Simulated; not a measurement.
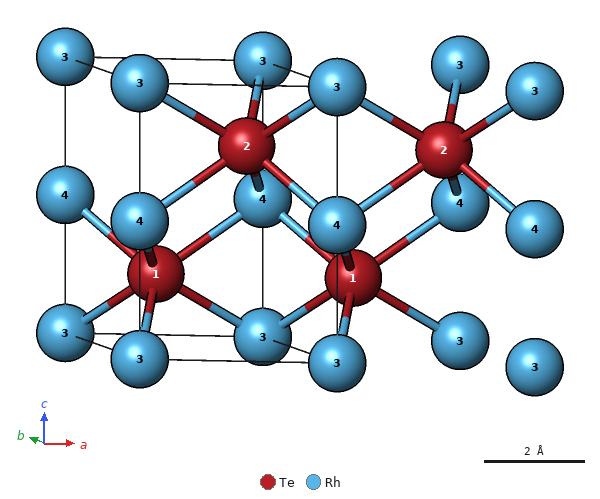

This is solid TeRh (set up in P6_3/mmc). A ball-and-stick model of the cell of the calculation, repeated 2 × 1 × 1 with one cell outlined, seen slightly off an axis.

Theory: DFT PBEsol, scalar-relativistic, plane waves, PAW. Set-up: plane-wave cutoff 420 eV; k-point mesh 12 × 12 × 8; occupations gaussian; smearing width 0.1 eV; no spin polarisation.

The variant: The crystal is put under a hydrostatic pressure of 10 GPa. Cell and atoms are relaxed at that pressure.

Input
```yaml
crystal:
  lattice:
    - [3.9245512303, 0.0, 0.0]
    - [-1.9622756152, 3.3987610639, 0.0]
    - [0.0, 0.0, 5.4966859292]
  atoms:
    - { symbol: Te, position: [0.3333333333, 0.6666666667, 0.25] }
    - { symbol: Te, position: [0.6666666667, 0.3333333333, 0.75] }
    - { symbol: Rh, position: [0.0, 0.0, 0.0] }
    - { symbol: Rh, position: [0.0, 0.0, 0.5] }
basis:
  ecutwfc: 420
kpoints:
  mp_grid: { grid: [12, 12, 8] }
hamiltonian:
  xc: pbesol
scf:
  occupations: { method: gaussian, width: 0.1 }
output:
  forces: true
  stress: true
  eigenvalues: true
relax:
  adjacent_minimum: "off"
  f_tol: 0.008
  max_steps: 50
  cell: { stress_tol: 0.08, p_target: 10.0 }
```

Command:
```bash
dft run input.yaml --threads 1 --pin off --max-ram 2560MiB --backend cpu --events-out ev --progress --plain --runs-dir out
```

What does the calculation give for the changed structure?

Answer. It costs 32.9 meV per atom. The pressure goes from 0.0 to 10.0 GPa. It is metallic before and after. Cell: a = b 4.007 → 3.924 Å (−2.1 %), c 5.604 → 5.505 Å (−1.8 %). Volume −5.8 %. The atoms keep their places relative to the cell (all moves are under 0.005 Å). Among the bonded contacts that change: Rh–Te 2.705 → 2.651 Å. The space group stays P6_3/mmc (No. 194).

The changed structure in the same view:

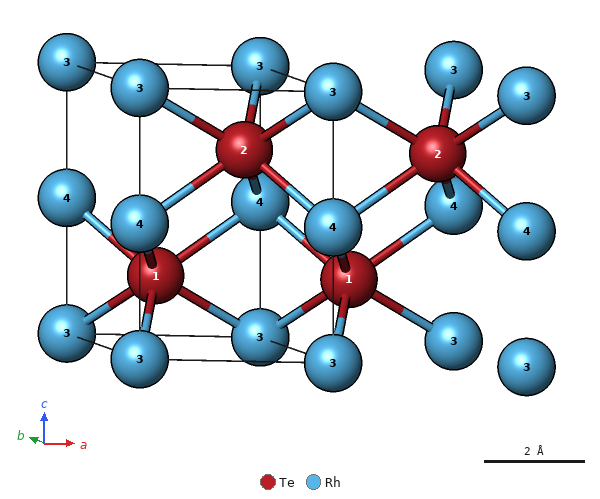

Cost: of two of the runs behind this (inputs of 4 atoms), the shorter took 46 s of wall time and the longer 80 s, on one thread of Arm Neoverse V1 or Intel Xeon Platinum 8259CL (Skylake/Cascade Lake). For example: PBEsol cell relaxation, 80 s. The hosts were shared, and the program was a development build.
